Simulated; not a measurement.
## Single-point calculation, with input and output: NiTe (part 2 of 2)

The same run, continued: NiTe (4 atoms in the cell); DFT PBE+U+J, scalar-relativistic, plane waves, PAW, U = 2 eV, J = 0.5 eV on Ni atom 1 d; U = 2 eV, J = 0.5 eV on Ni atom 2 d, spin-polarised; cutoff 420 eV, 6×6×4 k-mesh, Gaussian smearing of 0.05 eV, collinear spins. The structure derives from an entry of the Crystallography Open Database. It belongs to a series of runs on one base structure; here: natural orbitals of the symmetric run, filled by rank.

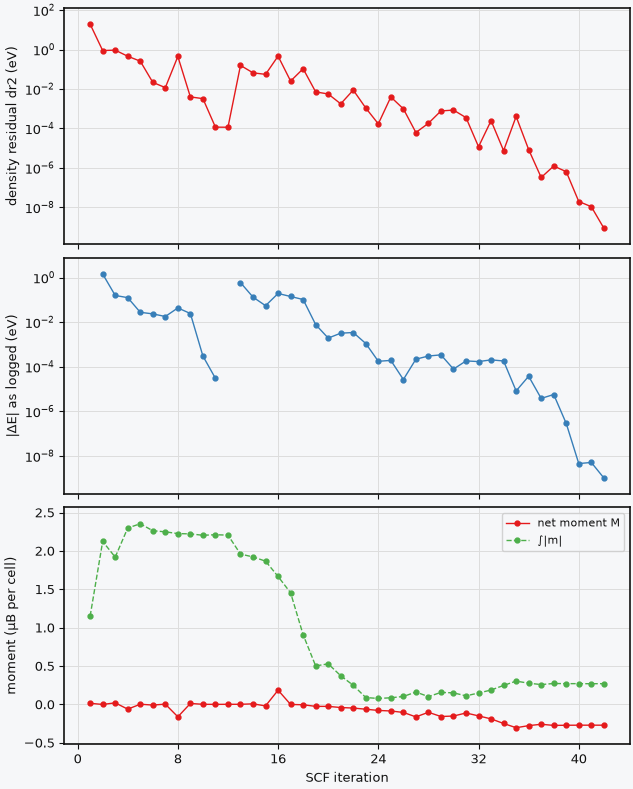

Fig. 1: Convergence of the self-consistent field: density residual dr2, size of the energy change and magnetic moment against the SCF iteration. The residual falls unevenly and jumps up by a factor of two or more 11 times on the way down. The net moment goes from 0.0 to −0.3 μB per cell.

```
SCF converged after 42 iterations
an eigenvalue changed by more than its tolerance at an iteration that met the thresholds in force, so the SCF went on 1 time: the last check found none over its tolerance
Magnetization: -0.2702 μB (33.8649 up, 34.1351 down)
Absolute magnetization: 0.2703 μB (∫|ρ↑−ρ↓|, with the PAW one-centre terms)
Spin contamination: 0.0017 ħ² per cell (⟨S²⟩ above its minimum at these occupations)
Per-site moments (μB) at R_I (Å): [(-0.09869039079157874, 1.0922188219985671), (-0.09869056174400917, 1.0922188219985671), (-0.019890783154579164, 1.0922188219985671), (-0.019890783154579015, 1.0922188219985671)]
Free energy (F): -25638.681154 eV
Harris-Foulkes:  -25638.681154 eV  (|F-HF|=7.20e-10)
Internal energy: -25638.675959 eV  (E = F + TS)
E sigma→0 (E₀):  -25638.678557 eV
Entropy (-TS):   -0.005195 eV (-1.299 meV/atom)
Fermi energy:    14.865215 eV
--- Per-component energies (eV) ---
  E_band       = -1035.896419
  E_kinetic    = 935.522545
  E_local      = -10302.942409  (includes V_loc(G=0)·N_el)
  E_nonlocal   = 669.028318
  E_hartree    = 4971.448458
  E_xc         = -418.785373
  E_vxc        = -428.013318  (∫ρ·V_xc dr)
  E_hubbard    = 1.295002  (on-site DFT+U / exact-exchange correction)
  E_vhub       = -10.903449  (the Hubbard potential's part of the band-sum identity)
  E_paw        = -12601.322662  (= ΣΔE_a)
  E_vpaw       = -1841.483490  (= ΣTr[D̂ρ^β])
  E_aug_tail   = 0.000780  (compensation charges beyond the density's cutoff)
  E_ewald      = -8892.920617
  E_smearing   = -0.005195  (= −TS)
  E_closure    = 0.000000  (closes the sum)
  Σ components = -25638.681154   (vs F -25638.681154, Δ=0.00e0)
--- DFT+U+J on-site energies (Liechtenstein; fll double counting; per corrected site; eV) ---
  site 0 (l=d): U=2.0000  J=0.5000  Tr N=8.9956  E_int=64.706098  E_dc=64.058595  E_U=0.647503
  site 1 (l=d): U=2.0000  J=0.5000  Tr N=8.9956  E_int=64.706211  E_dc=64.058712  E_U=0.647499
--- Specified on-site occupations, and those of the state reported ---
  electrons in the specified blocks: 15.6000 specified, 17.9913 found
  site 0 (l=d) ↓: largest change of an orbital's occupation 0.8251; electrons 2.9500 specified, 4.5418 found; spectral distance 1.1670
  site 1 (l=d) ↑: largest change of an orbital's occupation 0.7871; electrons 2.9500 specified, 4.4538 found; spectral distance 1.1134
  site 0 (l=d) ↑: largest change of an orbital's occupation 0.1635; electrons 4.8500 specified, 4.4538 found; spectral distance 0.2366
  site 1 (l=d) ↓: largest change of an orbital's occupation 0.1254; electrons 4.8500 specified, 4.5418 found; spectral distance 0.1825
--- Forces (eV/Å), atoms counted from 1 ---
  atom   1  Ni     0.00000000    -0.00000000     0.00000000
  atom   2  Ni     0.00000000    -0.00000000     0.00000000
  atom   3  Te    -0.00000000     0.00000000    -0.00000373
  atom   4  Te     0.00000000    -0.00000000     0.00000373
  max |Σ_I F_I| component: 1.45e-19 eV/Å
--- Stress (GPa, compression-positive) ---
        3.518007       0.000000      -0.000000
        0.000000       3.518007      -0.000000
       -0.000000      -0.000000       0.492274
  P = ⅓ Tr σ = 2.5094 GPa (25.094 kbar)
--- Band table (eV; the first three rows and the last of 48) ---
  k-point 0 ↑: bands = ["-87.7154", "-87.7112", "-48.1789", "-48.1789", "-48.1740", "-48.1740", "-48.1287", "-48.0747", "-22.7130", "-22.7130", "-22.7098", "-22.7074", "-22.6934", "-22.6934", "-22.6853", "-22.6853", "-22.6846", "-22.6846", "0.6760", "3.8344", "7.9615", "10.5797", "10.5797", "11.7565", "12.2506", "12.2506", "12.6757", "12.6757", "13.4805", "13.4805", "14.0244", "14.0244", "14.4942", "16.2671", "16.3565", "16.3565", "17.2503", "18.7066", "20.2499", "20.2499", "22.3884", "22.3884", "23.2973", "23.9029"]
  k-point 1 ↑: bands = ["-87.7148", "-87.7118", "-48.1782", "-48.1782", "-48.1747", "-48.1747", "-48.1208", "-48.0827", "-22.7109", "-22.7109", "-22.7094", "-22.7078", "-22.6977", "-22.6977", "-22.6840", "-22.6840", "-22.6838", "-22.6838", "0.9659", "3.0217", "9.1660", "10.7859", "10.7859", "11.8844", "12.1828", "12.1828", "12.3680", "12.3680", "13.0518", "13.0518", "14.0740", "14.8409", "14.8586", "14.8586", "16.2431", "16.2431", "17.8696", "19.3579", "20.0246", "20.0246", "21.1957", "21.1957", "22.3531", "23.1016"]
  k-point 2 ↑: bands = ["-87.7133", "-87.7133", "-48.1765", "-48.1765", "-48.1765", "-48.1765", "-48.1018", "-48.1018", "-22.7086", "-22.7086", "-22.7050", "-22.7050", "-22.7050", "-22.7050", "-22.6831", "-22.6831", "-22.6831", "-22.6831", "1.8031", "1.8031", "11.2695", "11.2695", "11.3673", "11.3673", "11.3673", "11.3673", "12.6727", "12.6727", "12.6727", "12.6727", "13.5635", "13.5636", "15.7738", "15.7738", "15.7738", "15.7738", "19.1546", "19.1546", "20.1461", "20.1461", "20.1461", "20.1461", "21.6260", "21.6260"]
  k-point 23 ↓: bands = ["-87.8265", "-87.8265", "-48.2819", "-48.2819", "-48.2818", "-48.2818", "-48.2228", "-48.2228", "-22.7181", "-22.7181", "-22.7101", "-22.7101", "-22.7028", "-22.7028", "-22.6885", "-22.6885", "-22.6884", "-22.6884", "3.1395", "3.1395", "8.7387", "8.7387", "9.1855", "9.1855", "11.6486", "11.6486", "12.6916", "12.6916", "12.7096", "12.7096", "13.2658", "13.2658", "13.2857", "13.2857", "16.9905", "16.9905", "20.4784", "20.4784", "20.9279", "20.9279", "22.5884", "22.5884", "23.3726", "23.3726"]
Occupation matrices written to [file]
--- Löwdin populations: 4 sites ---
  site symbol       q [e]    m [muB]
     0     Ni     17.6686    -0.0930
     1     Ni     17.6686    -0.0930
     2     Te     16.0612    -0.0411
     3     Te     16.0612    -0.0411
  spilling = 0.007945 (of n_electrons = 68.000000)
--- Occupation matrices: 2 shells (run DFT+U table (all-electron-ortho-atomic); ε = 5.34e-4) ---
  Ni0 d_3D: site group D3d (-3m)
  Ni0 d_3D up     Tr n = 4.4538  λ = 0.806 0.806 0.922 0.959 0.959  [2× xz 0.29 Eg(1.00) | z2 1.00 A1g(1.00) | 2× x2-y2 0.29 Eg(1.00)]
  Ni0 d_3D dn     Tr n = 4.5418  λ = 0.845 0.845 0.928 0.962 0.962  [2× xz 0.26 Eg(1.00) | z2 1.00 A1g(1.00) | 2× x2-y2 0.26 Eg(1.00)]
  specified occupation → Ni0 d_3D up: matrix, ‖Δ‖_F = 0.2366, Tr Δ = +0.3962, displaced = 0.1981, d_λ = 0.2366; orbital distance = 0.0000
  specified occupation → Ni0 d_3D dn: matrix, ‖Δ‖_F = 1.1677, Tr Δ = -1.5918, displaced = 0.8543, d_λ = 1.1670; orbital distance = 0.1207
  Ni1 d_3D: site group D3d (-3m)
  Ni1 d_3D up     Tr n = 4.4538  λ = 0.806 0.806 0.922 0.959 0.959  [2× xz 0.29 Eg(1.00) | z2 1.00 A1g(1.00) | 2× x2-y2 0.29 Eg(1.00)]
  Ni1 d_3D dn     Tr n = 4.5418  λ = 0.845 0.845 0.928 0.962 0.962  [2× xz 0.26 Eg(1.00) | z2 1.00 A1g(1.00) | 2× x2-y2 0.26 Eg(1.00)]
  specified occupation → Ni1 d_3D up: matrix, ‖Δ‖_F = 1.1143, Tr Δ = -1.5038, displaced = 0.8223, d_λ = 1.1134; orbital distance = 0.1177
  specified occupation → Ni1 d_3D dn: matrix, ‖Δ‖_F = 0.1825, Tr Δ = +0.3082, displaced = 0.1541, d_λ = 0.1825; orbital distance = 0.0000
  Tr n, λ and their labels are of the run-group-symmetrised matrices; stabiliser: 24 of 48 elements of G0×{1,Θ} (closed), max defect 3.1e-6 at τ = 1.1e-4
```

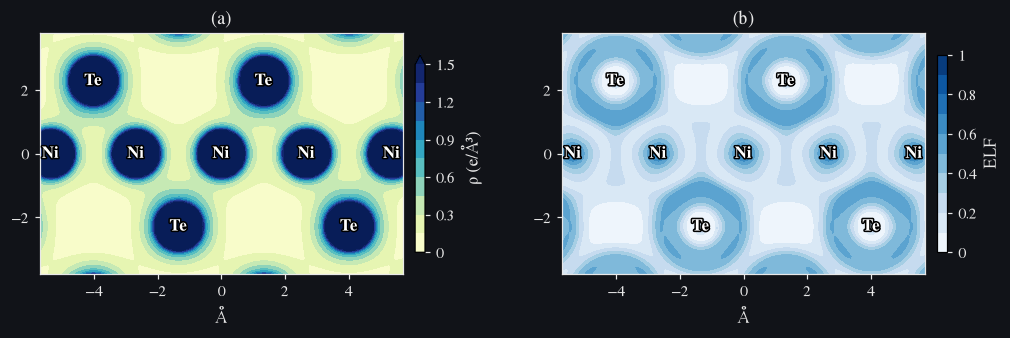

Fig. 2: (a) valence charge density (pseudo); (b) electron localisation function on the (110) plane of the conventional cell. The plane passes through Ni and Te nuclei. Ni–Te (2.65 Å): ρ is about 0.38 e/Å³ halfway; the ELF is about 0.50 at the midpoint. Away from the nuclei the density in this plane falls to 0.03 e/Å³ at its lowest. The strong features right at Ni lie inside the PAW spheres (semicore, d or f shells) and say nothing about bonding. Core electrons are frozen (PAW), so the fields are smoothed inside the atomic spheres.

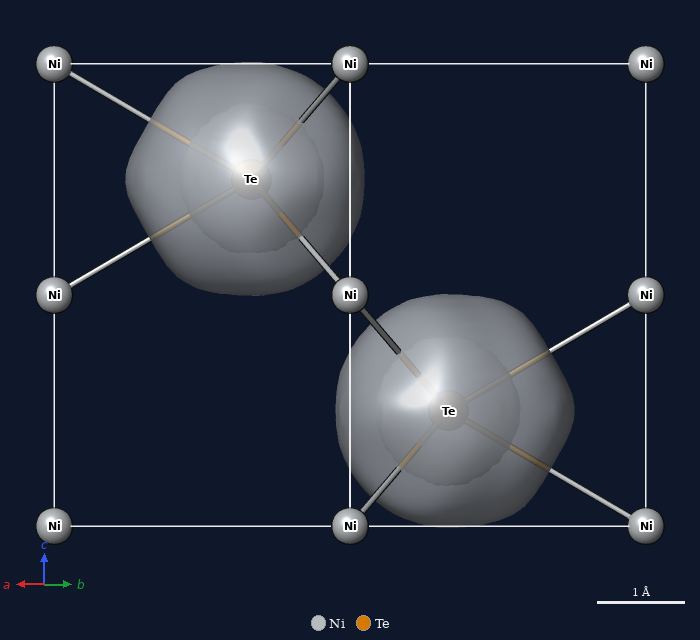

Fig. 3: Isosurface of the ELF at 0.45 (grey), seen along [110]. Only the valence region is drawn (cores and ρ < 0.01 e/Å³ removed). Sticks mark near contacts. The outline is the cell set on symmetry axes. Values along the shortest contacts: Ni–Te (2.65 Å): the ELF is about 0.50 at the midpoint.

The run was set up as follows.

Input
```yaml
crystal:
  lattice:
    - [3.95699875, 0.0, 0.0]
    - [-1.97849938, 3.42686144, 0.0]
    - [0.0, 0.0, 5.35399979]
  atoms:
    - { symbol: Ni, position: [0.0, 0.0, 0.0], spin: 2.0 }
    - { symbol: Ni, position: [0.0, 0.0, 0.5], spin: -2.0 }
    - { symbol: Te, position: [0.3333333333, 0.6666666667, 0.25] }
    - { symbol: Te, position: [0.6666666667, 0.3333333333, 0.75] }
basis:
  ecutwfc: 420
  ecutrho_ratio: 4
kpoints:
  mp_grid: { grid: [6, 6, 4] }
hamiltonian:
  xc: pbe
  hubbard:
    sites:
      - { site: 0, l: d, u: 2.0, j: 0.5, starting_ns: [{ spin: up, occupation_matrix: s0up }, { spin: down, occupation_matrix: s0down }] }
      - { site: 1, l: d, u: 2.0, j: 0.5, starting_ns: [{ spin: up, occupation_matrix: s1up }, { spin: down, occupation_matrix: s1down }] }
    occupation_matrices:
      s0up:
        matrix:
          - [0.97, 0.0, 0.0, 0.0, 0.0]
          - [0.0, 0.97, 0.0, 0.0, 0.0]
          - [0.0, 0.0, 0.97, 0.0, 0.0]
          - [0.0, 0.0, 0.0, 0.97, 0.0]
          - [0.0, 0.0, 0.0, 0.0, 0.97]
      s0down:
        matrix:
          - [0.97, 0.0, 0.0, 0.0, 0.0]
          - [0.0, 0.42133, 0.0, 0.0, -0.46925]
          - [0.0, 0.0, 0.42133, -0.46925, 0.0]
          - [0.0, 0.0, -0.46925, 0.56867, 0.0]
          - [0.0, -0.46925, 0.0, 0.0, 0.56867]
      s1up:
        matrix:
          - [0.97, 0.0, 0.0, 0.0, 0.0]
          - [0.0, 0.47754, 0.0, 0.0, 0.47468]
          - [0.0, 0.0, 0.47754, 0.47468, 0.0]
          - [0.0, 0.0, 0.47468, 0.51246, 0.0]
          - [0.0, 0.47468, 0.0, 0.0, 0.51246]
      s1down:
        matrix:
          - [0.97, 0.0, 0.0, 0.0, 0.0]
          - [0.0, 0.97, 0.0, 0.0, 0.0]
          - [0.0, 0.0, 0.97, 0.0, 0.0]
          - [0.0, 0.0, 0.0, 0.97, 0.0]
          - [0.0, 0.0, 0.0, 0.0, 0.97]
    ns_hold: { iters: 10 }
scf:
  occupations: { method: gaussian, width: 0.05 }
  lower_state_search: "off"
  max_iter: 150
output:
  forces: true
  stress: true
  eigenvalues: true
  populations: true
  hubbard: { sites: [{ site: 0, l: d }, { site: 1, l: d }] }
  write_density: true
  write_potential: true
  elf: true
  volumetric_format: npy
magnetization:
  spin_polarized: true
```

Launched with:
```bash
dft run input.yaml --threads 2 --pin off --max-ram 3072MiB --backend cpu --events-out ev --progress --plain --runs-dir out
```

Summary

| quantity | value |
| --- | --- |
| outcome | converged |
| space group (tolerance 0.01 Å) | P6₃/mmc (194) |
| electrons treated | 68 |
| free energy | −25638.6812 eV |
| Fermi energy | 14.865 eV |
| gap on the k-point mesh | none (metallic) |
| net moment of the cell | −0.27 μB |
| integrated absolute moment | 0.27 μB |
| pressure | 2.51 GPa |
| largest force (length of the vector) | under 0.001 eV/Å |
| hardware | 2 threads of Intel Xeon (Granite Rapids), 128 GiB of memory available, shared host |
| wall time | 11 s (CPU time 20 s) |
| peak memory | 0.55 GiB |

Remarks

Warnings of the run: the typed occupations were not kept; the occupation matrices lower the symmetry.
